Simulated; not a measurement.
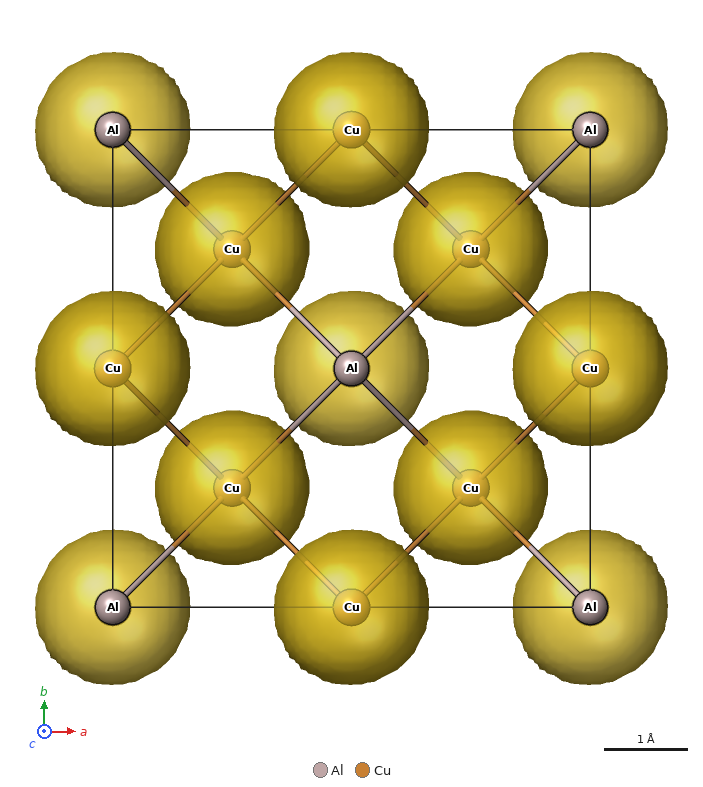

Figure. AlCu3. Isosurface of the valence charge density (pseudo) at 0.5 e/Å³ (yellow), seen along the c axis. Sticks mark near contacts.

Space group Fm-3m; a cell that goes back to a database of computed crystals (as listed there, or changed since), not necessarily the ambient phase; computed without spin polarisation.

Theory: DFT r2SCAN, scalar-relativistic, plane waves, PAW.

In a PAW calculation such maps are meaningful between the atoms, not at the nuclei.

```xyz
16
Lattice="5.7813 0.0000 0.0000 0.0000 5.7813 0.0000 0.0000 0.0000 5.7813" Properties=species:S:1:pos:R:3 pbc="T T T"
Al    0.0000    0.0000    0.0000
Al    2.8907    2.8907    0.0000
Al    2.8907    0.0000    2.8907
Al    0.0000    2.8907    2.8907
Cu    2.8907    0.0000    0.0000
Cu    0.0000    2.8907    0.0000
Cu    0.0000    0.0000    2.8907
Cu    2.8907    2.8907    2.8907
Cu    1.4453    1.4453    1.4453
Cu    4.3360    4.3360    1.4453
Cu    4.3360    1.4453    4.3360
Cu    1.4453    4.3360    4.3360
Cu    4.3360    1.4453    1.4453
Cu    1.4453    4.3360    1.4453
Cu    1.4453    1.4453    4.3360
Cu    4.3360    4.3360    4.3360
```

Q: Which contacts does the surface bridge?

A: At this value the density breaks into separate islands; it holds about 85 % of the electrons treated as valence (semicore included). It bridges none of the near contacts. It is pinched off along the sampled Al–Cu (2.50 Å) and Cu–Cu (2.50 Å) contacts. On the grid the lowest density along these lines, outside the cores, is 0.23 e/Å³ (Al–Cu, 2.50 Å) and 0.29 e/Å³ (Cu–Cu, 2.50 Å).

Q: Does the calculation make it a metal, or give it a gap?

A: It is gapless in this calculation (a metal or semimetal).

Run time: a run of the r2SCAN cell relaxation behind this (4 atoms in its input) took 66 s (wall time) on one thread of Intel Xeon Platinum 8259CL (Skylake/Cascade Lake), with a peak memory of 0.61 GiB. Launch command: `dft run input.yaml --threads 1 --pin off --max-ram 2560MiB --backend cpu --events-out ev --progress --plain --runs-dir out`. The host was shared, so the time is rough. The program was a development build.
